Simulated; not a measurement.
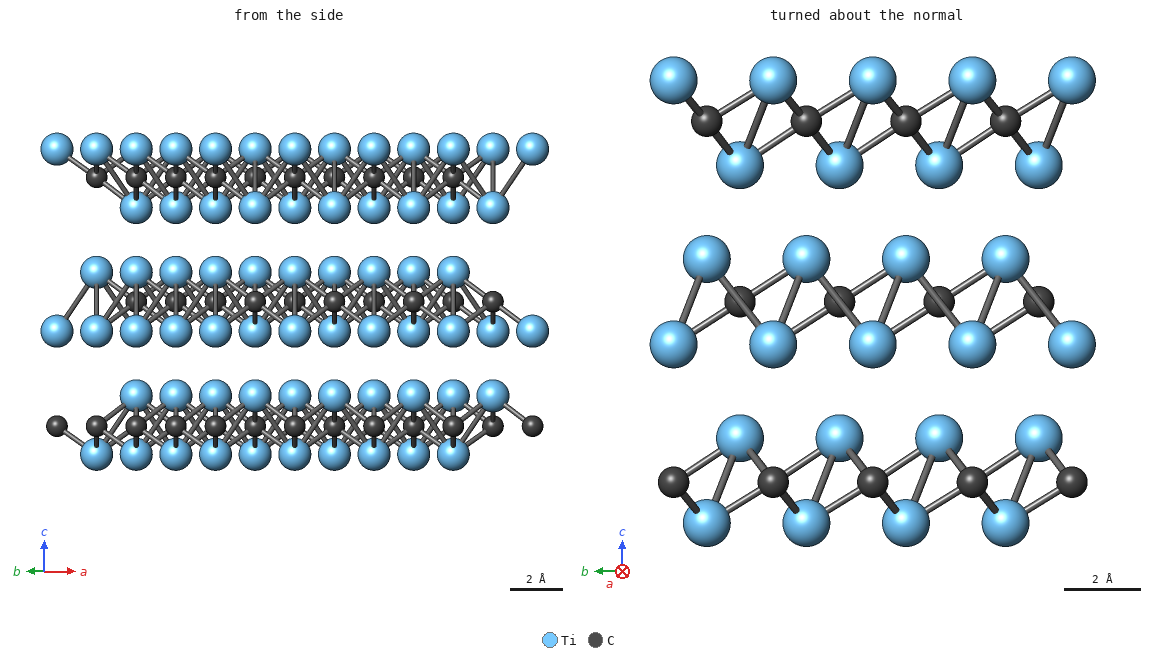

A ball-and-stick picture of a periodic slab, seen from the side and turned about the normal. The surface normal points up in side views; the vacuum is left out. 4×4 cells are drawn in the plane, with atoms at the edges repeated.

The cell holds 6 Ti, 3 C. The slab was cut from bulk Ti2C (R-3m).

Name the terminations.

The top face ends in Ti, the bottom face in Ti. The two faces are alike.

Read the thickness off the scale bar.

About 12 Å from the lowest to the highest atom.

Give the sequence of planes from the top.

Nine planes: Ti / C / Ti / Ti / C / Ti / Ti / C / Ti.

Name the surface by its Miller indices.

(0 0 1).

Run with DFT PBEsol, scalar-relativistic, plane waves, PAW and these settings: cutoff 420 eV, k-grid 12×12×1, Gaussian smearing of 0.1 eV, no spin polarisation.

Estimate the work function for the two faces.

4.56 eV on both faces.

The structure was taken from a structure based on an entry of the Materials Project, from which, or from its relaxed cell, a slab was cut. The atoms were relaxed in a fixed cell with DFT PBEsol, scalar-relativistic, plane waves, PAW.

The PBEsol relaxation behind this (9 atoms in its input) needed 66 s of wall time on one thread of Intel Xeon 6975P-C (Granite Rapids), with a peak memory of 0.54 GiB. Command: `dft run input.yaml --threads 1 --pin off --max-ram 2560MiB --backend cpu --events-out ev --progress --plain --runs-dir out`. The host was shared, so the time is rough. The program was a development build.
